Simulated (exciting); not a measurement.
**Energy of Se along an even scaling of the cell**

System: Se (P3₁21, 3 atoms in the cell).
Method: Kohn-Sham DFT of a periodic cell, PBE, all-electron LAPW+lo, shipped species files, no spin polarisation (exciting sodium).

The 7 runs differ only in the geometry, by an even scaling of the cell at fixed fractional positions. The structure derives from an entry of the Crystallography Open Database.

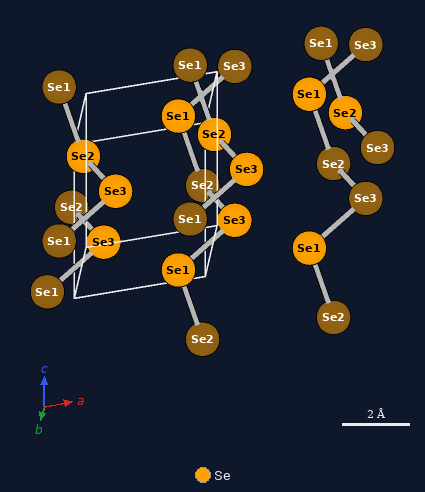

Figure 1. The structure of run 4 (ball-and-stick view of the cell of the calculation, repeated 2 × 1 × 1, seen at an oblique angle; neighbours outside the cell are drawn fainter; atoms are numbered from 1 in the order of the input).

### Input of run 4
```
<input>
  <title>Se</title>
  <structure speciespath="./" tshift="false">
    <crystal scale="1">
      <basevect>8.250922205341 0.000000000000 0.000000000000</basevect>
      <basevect>-4.125461102671 7.145508234468 0.000000000000</basevect>
      <basevect>0.000000000000 0.000000000000 9.360947330946</basevect>
    </crystal>
    <species speciesfile="Se.xml" rmt="2">
      <atom coord="0.774600000000 0.774600000000 0.000000000000"/>
      <atom coord="0.000000000000 0.225400000000 0.666666666700"/>
      <atom coord="0.225400000000 0.000000000000 0.333333333300"/>
    </species>
  </structure>
  <groundstate do="fromscratch" ngridk="7 7 6" rgkmax="7.5" gmaxvr="14" lmaxapw="10" lmaxmat="10" lmaxvr="8" xctype="GGA_PBE" stype="Fermi Dirac" swidth="0.00183747" nempty="12" ValenceRelativity="iora*" epsengy="1e-06" epspot="1e-06" maxscl="80" tforce="true" outputlevel="normal"/>
</input>
```

Command:
```bash
OMP_NUM_THREADS=1 exciting_smp
```

Lattice vectors (Å) and fractional positions of run 4:
```
   4.366200    0.000000    0.000000
  -2.183100    3.781240    0.000000
   0.000000    0.000000    4.953600
Se  0.774600  0.774600  0.000000
Se -0.000000  0.225400  0.666667
Se  0.225400  0.000000  0.333333
```

Run 5 has the same physical settings and fractional positions; its lattice vectors (Å) are:
```
   4.395116    0.000000    0.000000
  -2.197558    3.806282    0.000000
   0.000000    0.000000    4.986406
```

### Results, with one run withheld

```csv
run,volume per atom (Å³),"free energy per atom, from the lowest run given (meV)",gap on the mesh (eV)
1,25.625,60.97,1.16
2,26.170,39.28,1.18
3,26.716,22.74,1.20
4,27.261,11.33,1.22
5,27.806,?,?
6,28.351,0.00,1.18
7,28.896,0.53,1.16
```

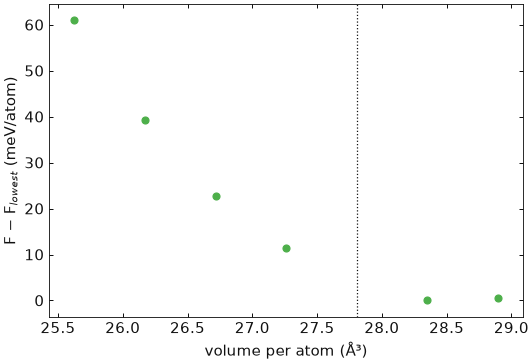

Figure 2. Free energy per atom of the runs given; the dotted line marks run 5.

What should run 5 give?

A cubic polynomial in V^(−2/3) (the Birch–Murnaghan form), fitted to the 6 runs given, misses them by at most 0.25 meV per atom. With x = V^(−2/3) − 0.11076 Å⁻², it reads F = 13.53 + 7153.2 x + 9.2243e+05 x² − 3.6207e+06 x³ (meV per atom). At run 5 it gives 3.64 meV per atom, and the run itself gives 3.96. The fit has its minimum at 28.584 Å³ per atom, where V d²F/dV² gives 54.9 GPa. Cell shape and fractional positions are held, so this is the stiffness under even scaling; the relaxed bulk modulus wasn't computed and can be far lower in a crystal of layers, chains or molecules like this one. The gap on the mesh lies between 1.16 eV (run 1) and 1.22 eV (run 4); run 5 has 1.20 eV. These are gaps of this functional on this mesh, which can miss the band edges; they aren't the measured gap.

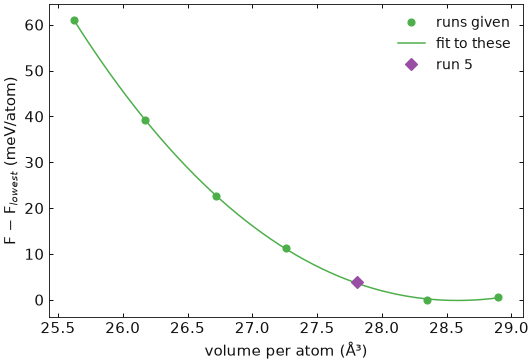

Figure 3. The fit and the withheld run.

### Some lines of the output (run 5)
```
[...]
 Absolute change in total energy   (target) :  0.135509E-02  ( 0.100000E-05)
 Total energy                               :     -7290.69800781
 Fermi energy                               :         0.16097500
 Absolute change in total energy   (target) :  0.170681E-03  ( 0.100000E-05)
 Total energy                               :     -7290.69801250
 Absolute change in total energy   (target) :  0.469378E-05  ( 0.100000E-05)
 Total energy                               :     -7290.69800503
 Fermi energy                               :         0.16097501
 Absolute change in total energy   (target) :  0.746754E-05  ( 0.100000E-05)
 Total energy                               :     -7290.69800458
 Absolute change in total energy   (target) :  0.456131E-06  ( 0.100000E-05)
 Total energy                               :     -7290.69800454
 Absolute change in total energy   (target) :  0.385708E-07  ( 0.100000E-05)
 Total energy                               :     -7290.69800453
```

Wall times with 3 atoms in the input: PBE equation of state (6 runs), 8.4 to 12 min each; PBE single point, 10 min. They ran on one thread of Intel Xeon 6975P-C (Granite Rapids). The times give a sense of scale, and aren't a controlled comparison. The hosts were shared with other jobs.
